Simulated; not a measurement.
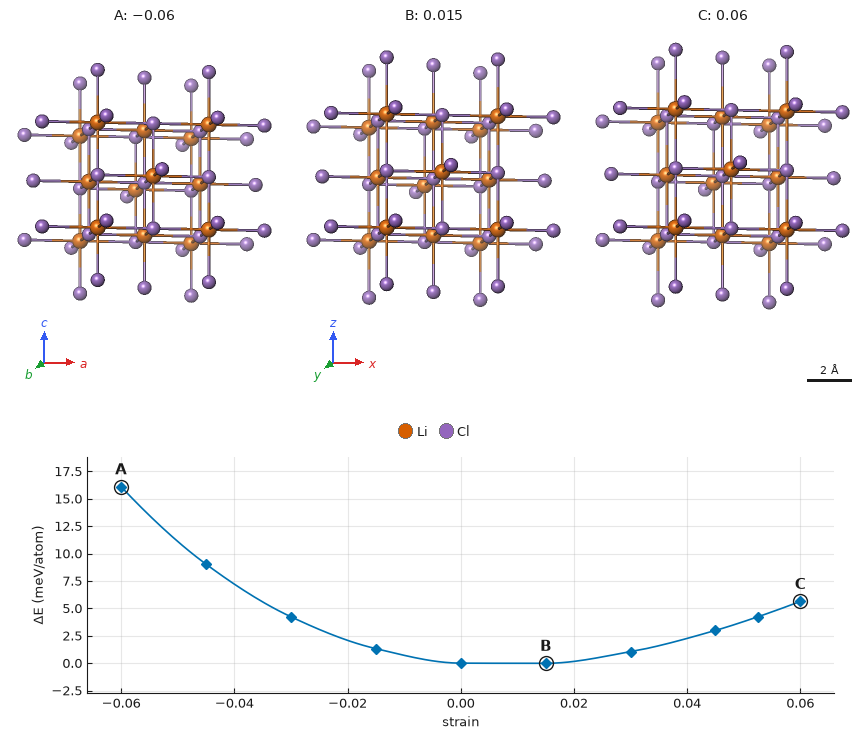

Crystalline LiCl (Fm-3m): the cell is strained along z alone, with the atoms kept at their fractional coordinates. x, y and z are the Cartesian axes of the input. The lettered frames are marked on the plot. Style: ball-and-stick. Shown: the conventional cell (4 times the calculation's cell), along the b axis, with a slight tilt. Lengths and directions refer to the drawn axes.

These are results of an electronic-structure code, DFT PBE, scalar-relativistic, plane waves, PAW, not measurements. (plane-wave cutoff 420 eV; k-point mesh 8 × 8 × 8; occupations gaussian; smearing width 0.05 eV; no spin polarisation). Energies (free energies at the smearing named) are counted from the cell as listed in its source, which wasn't relaxed.

Describe the profile.

The lowest computed point lies at the strain 0.015 (0.0 meV/atom). The end points stand at 16.1 meV/atom (−0.06) and 5.6 meV/atom (0.06). The curvature at zero strain, (1/V) d²E/dε², is about 56 GPa; it is C₃₃ with clamped ions. The distortion takes the space group from Fm-3m to I4/mmm. At the strain −0.06 the cell of the drawing goes c 5.130 → 4.822 Å.

Time and hardware: 10 of the runs behind this (PBE single point; inputs of 2 atoms) took 0.89 to 1.2 s of wall time each (median 0.97 s), on one thread of Arm Neoverse V2. Launch command: `dft run input.yaml --threads 1 --pin off --max-ram 2560MiB --backend cpu --events-out ev --progress --plain --runs-dir out`. The hosts were shared, and the program was a development build.
